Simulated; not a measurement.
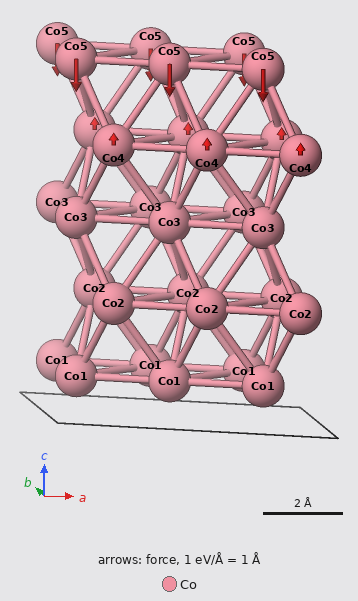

Starting geometry of a slab of composition Co with the computed forces as red arrows. A ball-and-stick model of the 3 × 2 repeat of the cell, outlined in the plane, without the vacuum, seen slightly off an axis.

The slab is the (0 0 1) face of Co. The run lets the atoms move in a fixed cell, from this start: the (0 0 1) slab of Co, cut from the database cell, not relaxed. 2 atoms are held fixed.

The calculation used an electronic-structure code, Kohn-Sham DFT of a periodic cell, PBEsol, built-in PAW.

Input
```yaml
crystal:
  lattice:
    - [2.5190008694, 0.0, 0.0]
    - [-1.2595004347, 2.1815187451, 0.0]
    - [0.0, 0.0, 23.182]
  atoms:
    - { symbol: Co, position: [0.3333333333, 0.6666666666, 0.3235268743], spin: 2.0 }
    - { symbol: Co, position: [0.6666666667, 0.3333333334, 0.4117634371], spin: 2.0 }
    - { symbol: Co, position: [0.3333333333, 0.6666666666, 0.5], spin: 2.0 }
    - { symbol: Co, position: [0.6666666667, 0.3333333334, 0.5882365629], spin: 2.0 }
    - { symbol: Co, position: [0.3333333333, 0.6666666666, 0.6764731257], spin: 2.0 }
hamiltonian:
  xc: pbesol
  pseudopotentials: { kind: paw }
magnetization:
  spin_polarized: true
kpoints:
  mp_grid: { grid: [12, 12, 1] }
scf:
  occupations: { method: fermi_dirac, width: 0.05 }
output:
  forces: true
  eigenvalues: true
relax:
  f_tol: 0.02
  max_steps: 40
  constraints: [{ sites: [0, 1] }]
efield:
  axis: 3
  dipole_correction: true
  ramp_width: 0.04
```

Launched with:
```bash
dft run input.yaml --threads 4 --pin off --max-ram 11264MiB --backend cpu --events-out ev --progress --plain --runs-dir out
```

Q: Is this structure relaxed? If not, where do the atoms go?

A: It isn't relaxed: the largest force vector, on Co5, is 0.86 eV/Å. The final displacements follow the starting forces only in part (cosine between the two patterns 0.64). The energy falls by 0.120 eV per cell of the calculation in 3 accepted moves (4 points after the start). The largest force component left free by the constraints goes from 0.86 to 0.0026 eV/Å. 1 step only repeated the SCF at the same geometry. The largest move is that of Co5, 0.32 Å along the normal (−c). The cell stays as it was. Some distances before and after: Co4–Co5 2.510 → 2.388 Å, Co2–Co3 2.510 → 2.431 Å, Co3–Co4 2.510 → 2.454 Å.

Limits of the set-up: only the magnetic order of this start and cell was tried (total moment 8.5 μB per cell).

Time and hardware: the PBEsol relaxation behind this (5 atoms in its input) needed 50 s of wall time on 4 threads of Intel Xeon Platinum 8175M (Skylake/Cascade Lake), with a peak memory of 0.66 GiB. The host was shared, and the program was a development build.
